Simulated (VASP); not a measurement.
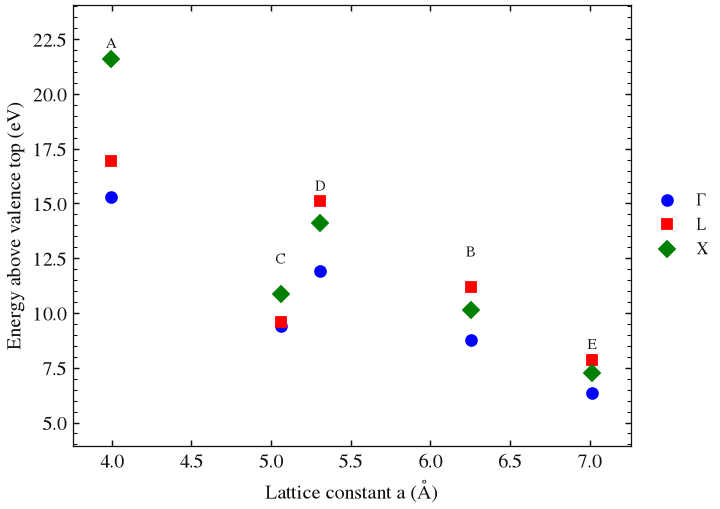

Lowest conduction level at each named k point, counted from the valence-band top at Γ, for five rocksalt crystals against the lattice constant, each in its database cell. All by VASP with PBE-EpsX, without spin-orbit coupling, no moments; potentials: VASP PAW PBE potentials, release 64 (Li_sv, F); VASP PAW PBE potentials, release 64 (Li_sv, Cl); VASP PAW PBE potentials, release 64 (K_sv, F); VASP PAW PBE potentials, release 64 (K_sv, Cl); VASP PAW PBE potentials, release 64 (K_sv, I).

Question: Which letter is which compound? They are LiF, KI, LiCl, KF and KCl.

Answer: A is LiF; B is KCl; C is LiCl; D is KF; E is KI.

Question: Does the value at Γ follow the lattice constant?

Answer: Loosely: it tends to fall by about 2.7 eV per Å (correlation −0.93). More than one element changes from compound to compound, so size isn't the only cause. The lowest value is 6.35 eV (KI) and the highest 15.30 eV (LiF).

Question: With the valence top at Γ, which of these have their lowest conduction level there too?

Answer: LiF, LiCl, KF, KCl and KI (direct among these points).

| compound | a (Å) | k mesh | Γ (eV) | L (eV) | X (eV) |
| --- | --- | --- | --- | --- | --- |
| LiF | 3.997 | 8×8×8 | 15.30 | 16.96 | 21.61 |
| LiCl | 5.061 | 6×6×6 | 9.40 | 9.58 | 10.86 |
| KF | 5.310 | 6×6×6 | 11.92 | 15.09 | 14.11 |
| KCl | 6.254 | 6×6×6 | 8.78 | 11.18 | 10.14 |
| KI | 7.016 | 4×4×4 | 6.35 | 7.86 | 7.27 |

The PAW data sets were made with another functional. The cell was derived from a database entry in an earlier step, so it needn't be the measured one. Shares of exact exchange of 40 % or more usually overstate gaps. KI: spin-orbit coupling is left out, which matters for I. The cells aren't all at rest for this functional, so they lie at different pressures.

Cost: 5 timed runs behind this (PBE-EpsX band structure; inputs of 2 atoms) took 3.1 to 9.1 min of wall time each (median 5.1 min), on 4 MPI ranks of various AMD EPYC and Intel Xeon processors. Launch command: `mpirun -np 4 vasp_std > vasp.out`. The hosts were shared with other jobs.
